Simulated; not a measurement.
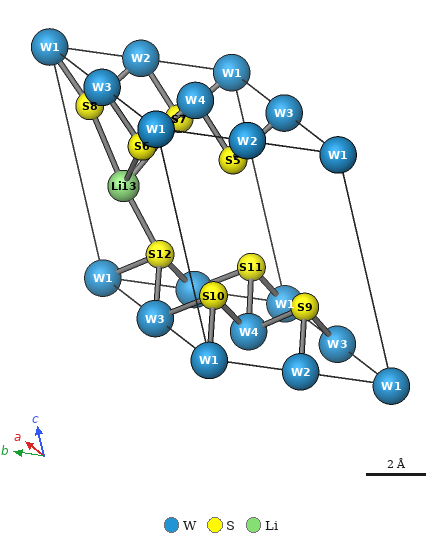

Fig. 1: The input geometry (ball-and-stick view of the cell of the calculation, seen at an oblique angle; atoms are numbered from 1 in the order of the input). An atom can appear more than once, as a periodic image.

Nudged elastic band, with input and output: LiW4S8 (part 1 of 2)

- system: LiW4S8 (defect cell, 13 atoms in the cell)
- method: DFT PBE, scalar-relativistic, plane waves, PAW, no spin polarisation

The structure derives from a Materials Project entry. It belongs to a series of runs on one base structure; here: climbing-image band for the jump of Li by 3.19 A. Figures and captions count atoms from 1; the log counts them from 0 in places.

**The program's output**
```
Warning: neb: disabling space-group detection — the band's intermediate images generally break the endpoint symmetry, so no spatial operation reduces the k-mesh or symmetrises the density, except that a semilocal band can use its path's symmetry ahead of convergence; time reversal is kept, so that k and −k are solved as one point where they differ and the mesh holds both, and exact exchange and, on two spinor components, a DFT+U term hold to it where the run has them: on two components no moment then forms, and a state that bears one, which a typed moment (crystal.atoms[].spin; refused beside efield: under a hybrid functional) reaches, can lie lower, under hf by electronvolts; crystal.symmetry.detect: false (a key that needs symmetry detection or time reversal refuses this as the deck is read) with time_reversal: false beside it drops time reversal too
Engine: dft, aarch64-unknown-linux-gnu
Pseudopotentials: kind: paw
Pseudopotential: W, paw, valence charge 14, recommended cutoff 420 eV (normal), W.paw
Pseudopotential: S, paw, valence charge 6, recommended cutoff 420 eV (normal), S.paw
Pseudopotential: Li, paw, valence charge 3, recommended cutoff 420 eV (normal), Li.paw
Functional definition: PBE
  parameter kappa = 0.804
  parameter beta = 0.06672455060314922
  exchange = pbe_x(kappa = kappa, mu = beta*pi^2/3)
  correlation = pbe_c(beta = beta)
parallel-image band execution: 4 concurrent image workers
NEB image 0
Crystal: 13 atoms, lattice volume = 263.110 Å³
Basis set: ecut = 420 eV, 5185 PW (Γ), exchange–correlation on 90×90×120 points (8 copies of the dense FFT grid, shifted against one another)
Bands: 67, of which v1, the nominal top of the filled ones, is band 54 counted from 1 (53 counted from 0)
Symmetry: 1 space group operations
k-points: 14 of 27 (time reversal used)
Non-local potential: W, projectors of the file, l = 0: 3, l = 1: 2, l = 2: 2, l = 3: 1
Non-local potential: S, projectors of the file, l = 0: 2, l = 1: 2, l = 2: 2
Non-local potential: Li, projectors of the file, l = 0: 3, l = 1: 2, l = 2: 1
PAW form: soft (Blöchl's): semilocal exchange-correlation on the pseudo side does not see the compensation charge
PAW one-centre angular grid: W, 590 points (default); XC on 64 Gauss nodes
PAW one-centre angular grid: S, 110 points (default); XC on 64 Gauss nodes
PAW one-centre angular grid: Li, 110 points (default); XC on 64 Gauss nodes
Initial density: superposition of atomic densities (neutral atoms: chi_scale 0, normalization atom), corrected by the library's trained network
Initial wavefunctions: pseudopotential atomic-orbital guess
Functional: x = pbe(κ = 0.804, μ = 0.2195149727645171), c = pbe(β = 0.06672455060314922)
SCF iter   1: F=—  HF=-48970.724144 eV  |F-HF|=—  |Δ(HF+E_count)|=         —  Δρ=6.19e-3  dr2=1.83e-1  ethr=1.77e-3  ⟨swp⟩=7.6  Hψ=4052  notcnv=0
preconditioner: auto → LDOS  [insulator: Δε(μ)=0.110 eV  Ē_g=8.334 eV  σ=0.020 eV  W_gap=0.68  n_scr=64 (ndim 8)  ℏωp=19.6 eV  f_vac=0.148  D(μ)=9.87/eV (n_scr^D=90)  ε∞_Penn≈6.5  β→1.0]
SCF iter   2: F=—  HF=-48970.722911 eV  |F-HF|=—  |Δ(HF+E_count)|=   1.23e-3  Δρ=2.54e-3  dr2=1.54e-2  ethr=1.71e-4  ⟨swp⟩=2.5  Hψ=1460  notcnv=0  defer=80
SCF iter   3: F=—  HF=-48970.722646 eV  |F-HF|=—  |Δ(HF+E_count)|=   2.65e-4  Δρ=1.49e-3  dr2=1.75e-2  ethr=1.44e-5  ⟨swp⟩=3.0  Hψ=1731  notcnv=0  defer=80
SCF iter   4: F=—  HF=-48970.719894 eV  |F-HF|=—  |Δ(HF+E_count)|=   2.75e-3  Δρ=4.58e-4  dr2=1.53e-3  ethr=1.44e-5  ⟨swp⟩=2.0  Hψ=1362  notcnv=0  defer=80
SCF iter   5: F=—  HF=-48970.719636 eV  |F-HF|=—  |Δ(HF+E_count)|=   2.58e-4  Δρ=1.76e-4  dr2=1.39e-4  ethr=1.43e-6  ⟨swp⟩=2.0  Hψ=1259  notcnv=0  defer=80
SCF iter   6: F=—  HF=-48970.719618 eV  |F-HF|=—  |Δ(HF+E_count)|=   1.77e-5  Δρ=5.16e-5  dr2=1.97e-5  ethr=1.30e-7  ⟨swp⟩=2.0  Hψ=1515  notcnv=0  defer=80
SCF iter   7: F=—  HF=-48970.719647 eV  |F-HF|=—  |Δ(HF+E_count)|=   2.92e-5  Δρ=2.47e-5  dr2=4.81e-6  ethr=1.84e-8  ⟨swp⟩=2.0  Hψ=1330  notcnv=0  defer=80
SCF iter   8: F=—  HF=-48970.719648 eV  |F-HF|=—  |Δ(HF+E_count)|=   1.55e-7  Δρ=1.19e-5  dr2=1.03e-6  ethr=4.49e-9  ⟨swp⟩=2.0  Hψ=1259  notcnv=0  defer=80
SCF iter   9: F=-48970.719648 eV  HF=-48970.719648 eV  |F-HF|=7.78e-9  |Δ(HF+E_count)|=   8.80e-8  Δρ=4.41e-6  dr2=9.04e-8  ethr=9.35e-11  ⟨swp⟩=4.0  Hψ=3789  notcnv=0
SCF 1 converged in 9 iterations: F = -48970.719648 eV  dr2 = 9.04e-8
  greatest PAW one-centre occupation: 1.000 electrons in one spin orbital (limit 2), on the Li atom at site 12 (counted from 0), in its partial waves of l = 0
NSCF: frozen V_eff on 14 k-points
NEB image 6
SCF iter   1: F=—  HF=-48970.724225 eV  |F-HF|=—  |Δ(HF+E_count)|=         —  Δρ=6.19e-3  dr2=1.83e-1  ethr=1.77e-3  ⟨swp⟩=7.6  Hψ=4036  notcnv=0
SCF iter   2: F=—  HF=-48970.722968 eV  |F-HF|=—  |Δ(HF+E_count)|=   1.26e-3  Δρ=2.54e-3  dr2=1.53e-2  ethr=1.71e-4  ⟨swp⟩=2.5  Hψ=1453  notcnv=0  defer=80
SCF iter   3: F=—  HF=-48970.722674 eV  |F-HF|=—  |Δ(HF+E_count)|=   2.94e-4  Δρ=1.49e-3  dr2=1.74e-2  ethr=1.43e-5  ⟨swp⟩=3.0  Hψ=1736  notcnv=0  defer=80
SCF iter   4: F=—  HF=-48970.719932 eV  |F-HF|=—  |Δ(HF+E_count)|=   2.74e-3  Δρ=4.58e-4  dr2=1.53e-3  ethr=1.43e-5  ⟨swp⟩=2.0  Hψ=1362  notcnv=0  defer=80
SCF iter   5: F=—  HF=-48970.719673 eV  |F-HF|=—  |Δ(HF+E_count)|=   2.59e-4  Δρ=1.76e-4  dr2=1.40e-4  ethr=1.43e-6  ⟨swp⟩=2.0  Hψ=1259  notcnv=0  defer=80
SCF iter   6: F=—  HF=-48970.719656 eV  |F-HF|=—  |Δ(HF+E_count)|=   1.74e-5  Δρ=5.14e-5  dr2=1.96e-5  ethr=1.31e-7  ⟨swp⟩=2.0  Hψ=1512  notcnv=0  defer=80
SCF iter   7: F=—  HF=-48970.719647 eV  |F-HF|=—  |Δ(HF+E_count)|=   8.33e-6  Δρ=2.47e-5  dr2=4.79e-6  ethr=1.83e-8  ⟨swp⟩=2.0  Hψ=1330  notcnv=0  defer=80
SCF iter   8: F=—  HF=-48970.719648 eV  |F-HF|=—  |Δ(HF+E_count)|=   1.54e-7  Δρ=1.20e-5  dr2=1.04e-6  ethr=4.48e-9  ⟨swp⟩=2.0  Hψ=1259  notcnv=0  defer=80
SCF iter   9: F=-48970.719648 eV  HF=-48970.719648 eV  |F-HF|=7.57e-9  |Δ(HF+E_count)|=   9.27e-8  Δρ=4.42e-6  dr2=9.07e-8  ethr=9.35e-11  ⟨swp⟩=4.0  Hψ=3793  notcnv=0
SCF 2 converged in 9 iterations: F = -48970.719648 eV  dr2 = 9.07e-8
[... from here on the iterations of each SCF are left out, up to the last one ...]
NSCF: frozen V_eff on 14 k-points
NEB end point (image 0): max|allowed force component| = 7.716e-3 eV/Å (the criterion of neb.relax_end_points is 1.000e-2)
NEB end point (image 6): max|allowed force component| = 7.716e-3 eV/Å (the criterion of neb.relax_end_points is 1.000e-2)
NEB image 1
preconditioner: auto → LDOS  [insulator: Δε(μ)=0.034 eV  Ē_g=8.327 eV  σ=0.020 eV  W_gap=0.68  n_scr=64 (ndim 8)  ℏωp=19.6 eV  f_vac=0.150  D(μ)=4.38/eV (n_scr^D=22)  ε∞_Penn≈6.5  β→1.0]
SCF 3 converged in 8 iterations: F = -48970.670700 eV  dr2 = 1.67e-8
NEB image 2
preconditioner: auto → LDOS  [insulator: Δε(μ)=0.049 eV  Ē_g=8.327 eV  σ=0.020 eV  W_gap=0.85  n_scr=64 (ndim 8)  ℏωp=19.6 eV  f_vac=0.153  D(μ)=4.98/eV (n_scr^D=28)  ε∞_Penn≈6.5  β→1.0]
SCF 4 converged in 9 iterations: F = -48970.532719 eV  dr2 = 1.21e-8
NEB image 3
preconditioner: auto → LDOS  [metal: Δε(μ)=0.015 eV  Ē_g=8.325 eV  σ=0.020 eV  W_gap=0.40  n_scr=64 (ndim 8)  ℏωp=19.6 eV  f_vac=0.155  D(μ)=11.07/eV (n_scr^D=96)  β→1.0]
SCF 5 converged in 10 iterations: F = -48970.444326 eV  dr2 = 2.68e-8
NEB image 4
preconditioner: auto → LDOS  [insulator: Δε(μ)=0.047 eV  Ē_g=8.327 eV  σ=0.020 eV  W_gap=0.81  n_scr=64 (ndim 8)  ℏωp=19.6 eV  f_vac=0.153  D(μ)=4.82/eV (n_scr^D=28)  ε∞_Penn≈6.5  β→1.0]
SCF 6 converged in 9 iterations: F = -48970.536188 eV  dr2 = 1.15e-8
NEB image 5
preconditioner: auto → LDOS  [insulator: Δε(μ)=0.042 eV  Ē_g=8.327 eV  σ=0.020 eV  W_gap=0.73  n_scr=64 (ndim 8)  ℏωp=19.6 eV  f_vac=0.150  D(μ)=3.71/eV (n_scr^D=14)  ε∞_Penn≈6.5  β→1.0]
SCF 7 converged in 8 iterations: F = -48970.672428 eV  dr2 = 1.32e-8
NEB iter   1: max|band force component| = 1.163e0 eV/Å  barrier→ = 0.2753 eV  barrier← = 0.2753 eV  Δτ_max = 0.0857 Å  (62 SCF iters)
NEB image 1
Initial density: handed on by an earlier stage of this run
Initial wavefunctions: those handed on with the density
preconditioner: auto → LDOS  [insulator: Δε(μ)=0.033 eV  Ē_g=8.363 eV  σ=0.020 eV  W_gap=0.67  n_scr=64 (ndim 8)  ℏωp=19.6 eV  f_vac=0.146  D(μ)=4.67/eV (n_scr^D=22)  ε∞_Penn≈6.5  β→1.0]
SCF 8 converged in 7 iterations: F = -48970.687270 eV  dr2 = 1.20e-8
NEB image 2
preconditioner: auto → LDOS  [insulator: Δε(μ)=0.061 eV  Ē_g=8.365 eV  σ=0.020 eV  W_gap=0.86  n_scr=64 (ndim 8)  ℏωp=19.6 eV  f_vac=0.149  D(μ)=4.33/eV (n_scr^D=22)  ε∞_Penn≈6.5  β→1.0]
SCF 9 converged in 7 iterations: F = -48970.604066 eV  dr2 = 1.84e-8
NEB image 3
preconditioner: auto → LDOS  [metal: Δε(μ)=0.015 eV  Ē_g=8.364 eV  σ=0.020 eV  W_gap=0.40  n_scr=64 (ndim 8)  ℏωp=19.6 eV  f_vac=0.150  D(μ)=11.08/eV (n_scr^D=96)  β→1.0]
SCF 10 converged in 9 iterations: F = -48970.548441 eV  dr2 = 4.70e-8
NEB image 4
preconditioner: auto → LDOS  [insulator: Δε(μ)=0.063 eV  Ē_g=8.365 eV  σ=0.020 eV  W_gap=0.85  n_scr=64 (ndim 8)  ℏωp=19.6 eV  f_vac=0.149  D(μ)=4.29/eV (n_scr^D=22)  ε∞_Penn≈6.5  β→1.0]
SCF 11 converged in 7 iterations: F = -48970.606881 eV  dr2 = 1.85e-8
NEB image 5
preconditioner: auto → LDOS  [insulator: Δε(μ)=0.040 eV  Ē_g=8.363 eV  σ=0.020 eV  W_gap=0.72  n_scr=64 (ndim 8)  ℏωp=19.6 eV  f_vac=0.146  D(μ)=3.90/eV (n_scr^D=20)  ε∞_Penn≈6.5  β→1.0]
SCF 12 converged in 6 iterations: F = -48970.688846 eV  dr2 = 8.21e-8
NEB iter   2: max|band force component| = 5.930e-1 eV/Å  barrier→ = 0.1712 eV  barrier← = 0.1712 eV  Δτ_max = 0.0993 Å  (36 SCF iters)
[... from here on the SCF iterations and repeated set-up lines of each step are left out, up to the last step ...]
NEB image 1
SCF 13 converged in 7 iterations: F = -48970.696083 eV  dr2 = 1.51e-8
NEB image 2
SCF 14 converged in 7 iterations: F = -48970.635603 eV  dr2 = 1.37e-8
NEB image 3
SCF 15 converged in 8 iterations: F = -48970.592787 eV  dr2 = 6.95e-8
NEB image 4
SCF 16 converged in 7 iterations: F = -48970.638111 eV  dr2 = 1.25e-8
NEB image 5
SCF 17 converged in 7 iterations: F = -48970.697533 eV  dr2 = 1.18e-8
NEB iter   3: max|band force component| = 1.485e-1 eV/Å  barrier→ = 0.1269 eV  barrier← = 0.1269 eV  CI = image 3  Δτ_max = 0.1019 Å  (36 SCF iters)
NEB image 1
SCF 18 converged in 6 iterations: F = -48970.698091 eV  dr2 = 5.91e-8
NEB image 2
SCF 19 converged in 6 iterations: F = -48970.644859 eV  dr2 = 8.06e-8
NEB image 3
SCF 20 converged in 8 iterations: F = -48970.603486 eV  dr2 = 4.89e-8
NEB image 4
SCF 21 converged in 6 iterations: F = -48970.645958 eV  dr2 = 7.97e-8
NEB image 5
SCF 22 converged in 6 iterations: F = -48970.699118 eV  dr2 = 6.06e-8
NEB iter   4: max|band force component| = 7.560e-2 eV/Å  barrier→ = 0.1162 eV  barrier← = 0.1162 eV  CI = image 3  Δτ_max = 0.1968 Å  (32 SCF iters)
NEB image 1
SCF 23 converged in 6 iterations: F = -48970.698367 eV  dr2 = 9.56e-8
NEB image 2
SCF 24 converged in 7 iterations: F = -48970.659589 eV  dr2 = 4.38e-8
NEB image 3
SCF 25 converged in 9 iterations: F = -48970.626422 eV  dr2 = 3.59e-8
NEB image 4
SCF 26 converged in 7 iterations: F = -48970.660278 eV  dr2 = 4.11e-8
NEB image 5
SCF 27 converged in 6 iterations: F = -48970.699217 eV  dr2 = 5.36e-8
NEB iter   5: max|band force component| = 1.025e-1 eV/Å  barrier→ = 0.0932 eV  barrier← = 0.0932 eV  CI = image 3  Δτ_max = 0.1971 Å  (35 SCF iters)
NEB image 1
SCF 28 converged in 6 iterations: F = -48970.696354 eV  dr2 = 9.58e-8
NEB image 2
SCF 29 converged in 7 iterations: F = -48970.658115 eV  dr2 = 4.76e-8
NEB image 3
SCF 30 converged in 8 iterations: F = -48970.649461 eV  dr2 = 1.93e-8
NEB image 4
SCF 31 converged in 7 iterations: F = -48970.657820 eV  dr2 = 4.76e-8
NEB image 5
SCF 32 converged in 6 iterations: F = -48970.697222 eV  dr2 = 9.24e-8
NEB iter   6: max|band force component| = 1.415e-1 eV/Å  barrier→ = 0.0702 eV  barrier← = 0.0702 eV  CI = image 3  Δτ_max = 0.0993 Å  (34 SCF iters)
NEB image 1
SCF 33 converged in 5 iterations: F = -48970.697016 eV  dr2 = 6.20e-8
NEB image 2
SCF 34 converged in 7 iterations: F = -48970.662800 eV  dr2 = 1.48e-8
NEB image 3
SCF 35 converged in 7 iterations: F = -48970.656390 eV  dr2 = 4.46e-8
NEB image 4
SCF 36 converged in 7 iterations: F = -48970.663196 eV  dr2 = 1.67e-8
NEB image 5
SCF 37 converged in 5 iterations: F = -48970.697957 eV  dr2 = 8.53e-8
NEB iter   7: max|band force component| = 1.250e-1 eV/Å  barrier→ = 0.0633 eV  barrier← = 0.0633 eV  CI = image 3  Δτ_max = 0.0662 Å  (31 SCF iters)
NEB image 1
SCF 38 converged in 5 iterations: F = -48970.696394 eV  dr2 = 3.02e-8
NEB image 2
SCF 39 converged in 5 iterations: F = -48970.662627 eV  dr2 = 7.08e-8
NEB image 3
SCF 40 converged in 7 iterations: F = -48970.659901 eV  dr2 = 3.02e-8
NEB image 4
SCF 41 converged in 5 iterations: F = -48970.663060 eV  dr2 = 6.32e-8
NEB image 5
SCF 42 converged in 5 iterations: F = -48970.697437 eV  dr2 = 3.35e-8
NEB iter   8: max|band force component| = 5.992e-2 eV/Å  barrier→ = 0.0597 eV  barrier← = 0.0597 eV  CI = image 3  Δτ_max = 0.0432 Å  (27 SCF iters)
NEB image 1
preconditioner: auto → LDOS  [insulator: Δε(μ)=0.040 eV  Ē_g=8.365 eV  σ=0.020 eV  W_gap=0.71  n_scr=64 (ndim 8)  ℏωp=19.6 eV  f_vac=0.146  D(μ)=4.20/eV (n_scr^D=22)  ε∞_Penn≈6.5  β→1.0]
SCF 43 converged in 5 iterations: F = -48970.696359 eV  dr2 = 1.20e-8
NEB image 2
preconditioner: auto → LDOS  [insulator: Δε(μ)=0.088 eV  Ē_g=8.370 eV  σ=0.020 eV  W_gap=0.75  n_scr=64 (ndim 8)  ℏωp=19.6 eV  f_vac=0.151  D(μ)=3.33/eV (n_scr^D=14)  ε∞_Penn≈6.5  β→1.0]
SCF 44 converged in 5 iterations: F = -48970.662685 eV  dr2 = 1.68e-8
NEB image 3
preconditioner: auto → LDOS  [insulator: Δε(μ)=0.073 eV  Ē_g=8.373 eV  σ=0.020 eV  W_gap=0.56  n_scr=64 (ndim 8)  ℏωp=19.6 eV  f_vac=0.152  D(μ)=7.83/eV (n_scr^D=58)  ε∞_Penn≈6.5  β→1.0]
SCF 45 converged in 6 iterations: F = -48970.661205 eV  dr2 = 5.46e-8
NEB image 4
preconditioner: auto → LDOS  [insulator: Δε(μ)=0.089 eV  Ē_g=8.369 eV  σ=0.020 eV  W_gap=0.75  n_scr=64 (ndim 8)  ℏωp=19.6 eV  f_vac=0.150  D(μ)=3.33/eV (n_scr^D=14)  ε∞_Penn≈6.5  β→1.0]
SCF 46 converged in 5 iterations: F = -48970.662655 eV  dr2 = 6.53e-8
NEB image 5
iter 1 solved again at ethr=2.46e-7 eV; its pass at ethr=3.10e-3 eV (dr2=2.63e-4 eV) is discarded
SCF iter   1: F=—  HF=-48970.696854 eV  |F-HF|=—  |Δ(HF+E_count)|=         —  Δρ=2.89e-4  dr2=2.57e-4  ethr=2.46e-7  ⟨swp⟩=2.1  Hψ=3696  notcnv=0
preconditioner: auto → LDOS  [insulator: Δε(μ)=0.040 eV  Ē_g=8.365 eV  σ=0.020 eV  W_gap=0.71  n_scr=64 (ndim 8)  ℏωp=19.6 eV  f_vac=0.146  D(μ)=4.15/eV (n_scr^D=22)  ε∞_Penn≈6.5  β→1.0]
SCF iter   2: F=—  HF=-48970.696887 eV  |F-HF|=—  |Δ(HF+E_count)|=   3.33e-5  Δρ=1.52e-4  dr2=1.78e-4  ethr=2.40e-7  ⟨swp⟩=2.0  Hψ=1429  notcnv=0
SCF iter   3: F=—  HF=-48970.696847 eV  |F-HF|=—  |Δ(HF+E_count)|=   3.97e-5  Δρ=4.88e-5  dr2=1.64e-5  ethr=1.67e-7  ⟨swp⟩=2.1  Hψ=1360  notcnv=0
SCF iter   4: F=—  HF=-48970.696835 eV  |F-HF|=—  |Δ(HF+E_count)|=   1.24e-5  Δρ=1.18e-5  dr2=6.54e-7  ethr=1.53e-8  ⟨swp⟩=2.0  Hψ=1413  notcnv=0
SCF iter   5: F=-48970.696835 eV  HF=-48970.696835 eV  |F-HF|=2.83e-8  |Δ(HF+E_count)|=   7.62e-8  Δρ=3.33e-6  dr2=4.67e-8  ethr=9.35e-11  ⟨swp⟩=5.1  Hψ=3635  notcnv=0
SCF 47 converged in 5 iterations: F = -48970.696835 eV  dr2 = 4.67e-8
NEB image 1
NSCF: frozen V_eff on 14 k-points
NEB image 2
NSCF: frozen V_eff on 14 k-points
NEB image 4
NSCF: frozen V_eff on 14 k-points
NEB image 5
NSCF: frozen V_eff on 14 k-points
NEB image 3
NSCF: frozen V_eff on 14 k-points
the band table was solved once a step of the walk had ended and its energy, with any forces and stress, was formed, with the checks that follow a solve (3906 applications of the Hamiltonian). They found nothing against the state; the energy, forces and stress were not computed again (output.eigenvalues in the input reference)
NEB iter   9: max|band force component| = 2.142e-2 eV/Å  barrier→ = 0.0584 eV  barrier← = 0.0584 eV  CI = image 3  Δτ_max = 0.0000 Å  (26 SCF iters)
```

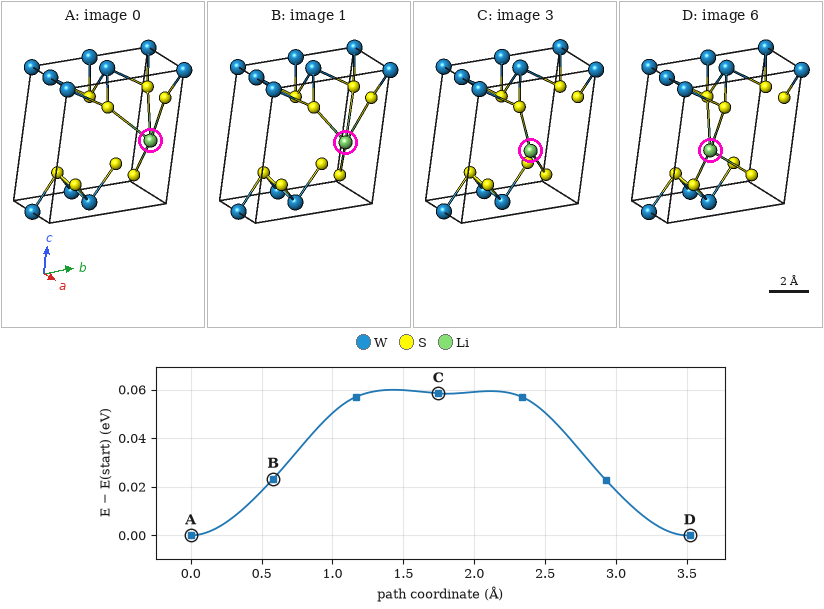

Fig. 2: Images of the last band (counted from 0; ball-and-stick, reduced simulation cell, seen slightly off an axis), with the moving atom and its periodic copies ringed, above the energy along the path; the line is a cubic interpolation that uses the forces. The highest image is number 3, 0.058 eV above the start and 0.058 eV above the end (the climbing image); start and end have the same energy. The path is 3.52 Å long, and Li13 moves most (3.19 Å). The band converged in 9 iterations.

```
SCF converged after 6 iterations
Free energy (F): -48970.661205 eV
Harris-Foulkes:  -48970.661205 eV  (|F-HF|=2.52e-8)
Internal energy: -48970.659636 eV  (E = F + TS)
E sigma→0 (E₀):  -48970.660421 eV
Entropy (-TS):   -0.001569 eV (-0.121 meV/atom)
Fermi energy:    10.330033 eV
--- Per-component energies (eV) ---
  E_band       = -1082.628102
  E_kinetic    = 2685.634220
  E_local      = -10438.114849  (includes V_loc(G=0)·N_el)
  E_nonlocal   = 195.677218
  E_hartree    = 4350.173396
  E_xc         = -1858.507242
  E_vxc        = -1672.859549  (∫ρ·V_xc dr)
  E_paw        = -39073.676233  (= ΣΔE_a)
  E_vpaw       = -553.299063  (= ΣTr[D̂ρ^β])
  E_aug_tail   = -0.000218  (compensation charges beyond the density's cutoff)
  E_ewald      = -4831.845927
  E_smearing   = -0.001569  (= −TS)
  E_closure    = 0.000000  (closes the sum)
  Σ components = -48970.661205   (vs F -48970.661205, Δ=0.00e0)
--- Forces (eV/Å), atoms counted from 1 ---
  atom   1  W     -0.01314326     0.01022791    -0.01970843
  atom   2  W      0.01448281    -0.00730534    -0.01901895
  atom   3  W     -0.00876330     0.01150277    -0.01093101
  atom   4  W      0.01499649    -0.00000349     0.02142139
  atom   5  S     -0.00296173    -0.01323229     0.00300007
  atom   6  S      0.00095116    -0.01412779    -0.00105589
  atom   7  S     -0.00079603     0.01571159    -0.00445680
  atom   8  S     -0.00081828     0.01154991     0.01265200
  atom   9  S      0.01583471     0.00066481     0.00248082
  atom  10  S     -0.01562913     0.00287320     0.01018342
  atom  11  S      0.00061891    -0.02002769    -0.00356331
  atom  12  S     -0.00179728    -0.00291219     0.01931125
  atom  13  Li    -0.00297951     0.00508335    -0.01023854
  max |Σ_I F_I| component: 7.60e-5 eV/Å
--- Band table (eV; the first three rows and the last of 14) ---
```

Timing: a run of the PBE path search behind this (13 atoms in its input) took 5.4 min (wall time) on 4 threads of Arm Neoverse V2, with a peak memory of 1.7 GiB. Launch command: `dft run input.yaml --threads 4 --pin off --max-ram 8192MiB --backend cpu --events-out ev --progress --plain --runs-dir out`. The host was shared, so the time is rough. The program was a development build.
